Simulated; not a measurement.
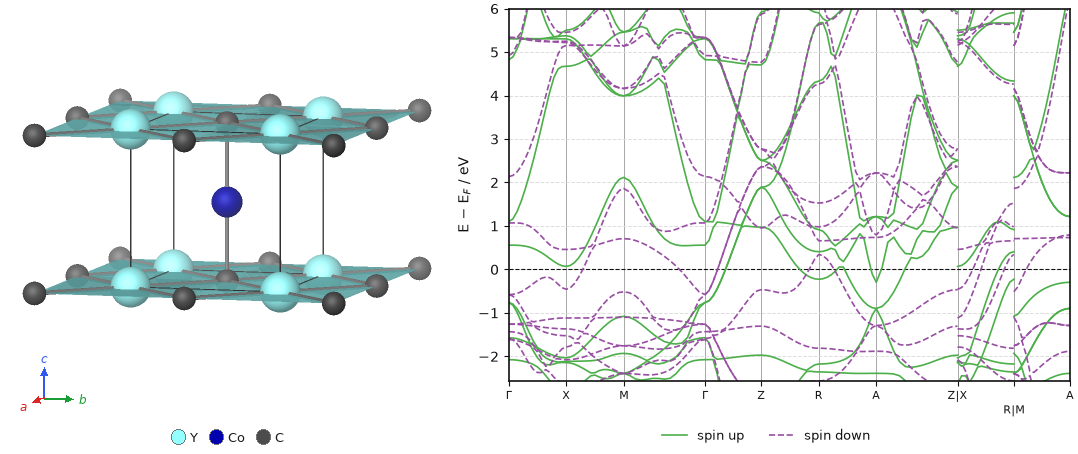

Band structure of YCoC, space group P4/mmm (No. 123), 3 atoms in the cell, beside the structure. DFT r2SCAN, scalar-relativistic, plane waves, PAW, spin-polarised, 12×12×12 k mesh, Gaussian smearing of 0.1 eV. Energies are counted from the Fermi level.

A metal: 2 spin-up and 3 spin-down bands cross the Fermi level along this path. At Γ the nearest levels lie 0.58 eV below and 0.56 eV above the Fermi level.

The run may have settled in a state above the lowest, so this need not be the ground state.

Time and hardware: the run behind this (2 SCF iterations) needed 4.6 min (wall time) on one thread of Intel Xeon at 2.5 GHz (Skylake/Cascade Lake). Shared host; development build.
